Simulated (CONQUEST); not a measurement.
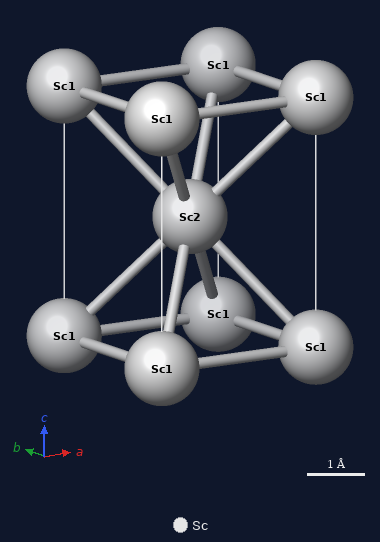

**Figure 1.** The input geometry (ball-and-stick view of the cell of the calculation, seen at an oblique angle; atoms are numbered from 1 in the order of the input). Near neighbours in the crystal (not all of them lie inside the picture): Sc has 12 Sc at 3.18 to 3.22 Å.

Run report: Sc, band-structure run

- system: Sc (Immm, 2 atoms in the cell)
- method: Kohn-Sham DFT of a periodic cell, BP86, PseudoDojo NC PBE, no spin polarisation (CONQUEST 1.3)

The structure derives from an entry of the Crystallography Open Database.

### What the program printed
```
Simulation cell dimensions:     3.2214 A  x     3.1825 A  x     4.5038 A

      Atomic coordinates (A )
         Atom         X         Y         Z  Species
            1    0.0000    0.0000    0.0000        1
            2    3.0438    3.0070    4.2555        1
    Using
        This calculation includes non-local pseudopotentials,
         with a maximum core radius of      8.11966410

    Job title: Sc
    Job to be run: static calculation

    Ground state search:
      Support functions represented with PAO basis
      1:1 PAO to SF mapping
      Non-spin-polarised electrons
      Solving for the K matrix using diagonalisation
      Using order  1 Methfessel-Paxton smearing

    Integration grid size:     40 x   40 x   60

    Integration grid spacing:  0.081 A  x 0.080 A  x 0.075 A

    Number of species:  1
    --------------------------------------------------------
    |   #  mass (au)  Charge (e)  SF Rad (A )  NSF  Label  |
    --------------------------------------------------------
    |   1     44.960      11.000        4.429   16  Sc     |
    --------------------------------------------------------

    LibXC version:  6. 2. 2
    Using the GGA functional Becke 88
    Using the GGA functional Perdew 86

           radial cut-off to be used is taken to be max PAO cut-off radius for this species:    8.119664

           greatest ang. mom. for making density from PAOs:  2
    Minimum blocs/proc is     1500. Maximum blocs/proc is     1500
    set_atom_dens: In set_atomic_density, electrons :      22.000000000000
 matrix_size & matrix_size_padH =           32          32

    Screened ion int: energy:     -72.754720989222 Ha

          Harris-Foulkes Energy            :       -96.871789877152594 Ha
          GroundState Energy (kT --> 0)    :       -96.872307363869027 Ha
          Free Energy (E-TS)               :       -96.872566107227243 Ha
          DFT Total Energy                 :       -96.660705347727642 Ha
          Total number of electrons        :        22.000050361229178
      | Number of electrons      =        22.000050
      |* band energy as 2Tr[K.H] =       -24.760072767586379 Ha
      |  screened ion-ion energy =       -72.754720989221568 Ha
      |  Ha correction           =         0.441288310578034 Ha
      |  XC correction           =         0.201715569077324 Ha
      | GS Energy with kT -> 0   =       -96.872307363869027 Ha
      | Free Energy as E-TS      =       -96.872566107227243 Ha
      |* Harris-Foulkes energy   =       -96.871789877152594 Ha
      |* DFT total energy        =       -96.660705347727642 Ha
      |  estimated accuracy      =        -0.211084529424951 Ha
    get_E_and_F: Change in energy during last step of electronic optimisation:  0.00000E+00

    BIBLIOGRAPHY: Please consider citing the following references in the conquest.bib file

    CONQUEST:         Bowler2002pt, Miyazaki2004, Nakata2020
    Basis:            Bowler2019
    DM:               Bowler:2006xr
    Pseudopotentials: Hamann2013, Bowler2019
    XC references from LibXC:

    Warnings written to file Conquest_warnings; please check
```

The run was set up as follows.

### Input file
```
IO.Title Sc
IO.Coordinates coords.dat
IO.FractionalAtomicCoords T
IO.Iprint 2
IO.Iprint_init 1
General.NumberOfSpecies 1
General.PseudopotentialType hamann
General.DistanceUnits A
General.FunctionalType -106132
General.DifferentFunctional T
AtomMove.TypeOfRun static
AtomMove.FullStress T
Grid.GridCutoff 200
DM.SolutionMethod diagon
Diag.MPMesh F
Diag.kT 0.00734986
minE.SCTolerance 1e-6
Diag.SmearingType 1
Diag.MPOrder 1
SC.MaxIters 100
General.PartitionMethod Hilbert
SC.KerkerPreCondition T
minE.SelfConsistent F
General.LoadRho T
Diag.KspaceLines T
Diag.NumKptLines 12
Diag.NumKpts 8
IO.writeDOS T
%block ChemicalSpeciesLabel
1 44.960 Sc
%endblock
%block Diag.KpointLines
0.000000 0.000000 0.000000
0.000000 -0.500000 0.000000
0.000000 -0.500000 0.000000
-0.500000 -0.500000 0.000000
-0.500000 -0.500000 0.000000
-0.500000 0.000000 0.000000
-0.500000 0.000000 0.000000
0.000000 0.000000 0.000000
0.000000 0.000000 0.000000
0.000000 0.000000 -0.500000
0.000000 0.000000 -0.500000
0.000000 -0.500000 -0.500000
0.000000 -0.500000 -0.500000
-0.500000 -0.500000 -0.500000
-0.500000 -0.500000 -0.500000
-0.500000 0.000000 -0.500000
-0.500000 0.000000 -0.500000
0.000000 0.000000 -0.500000
-0.500000 0.000000 0.000000
-0.500000 0.000000 -0.500000
0.000000 -0.500000 -0.500000
0.000000 -0.500000 0.000000
-0.500000 -0.500000 0.000000
-0.500000 -0.500000 -0.500000
%endblock
```

Launched with:
```bash
Conquest (self-consistent run, then this one in the same folder)
```

### Results in brief

```tsv
quantity	value
outcome	converged
space group (tolerance 0.01 Å)	Immm (71)
electrons treated	22
Fermi energy of the self-consistent step	−6.069 eV
gap on the band path	0.00 eV
hardware	1 thread of Intel Xeon (Granite Rapids), 12 GiB of memory available, shared host
wall time	4.8 s
peak memory	0.49 GiB
```

### Remarks

Settings chosen away from the usual ones: General.PartitionMethod set to Hilbert; SC.KerkerPreCondition set to T. Further notes kept with the run: read_and_write: Functional in input file differs to pseudopotential but proceeding: -106132 101. Points of doubt noted for this run: output prints bohr positions as angstrom; potential of other functional; small atomic basis.
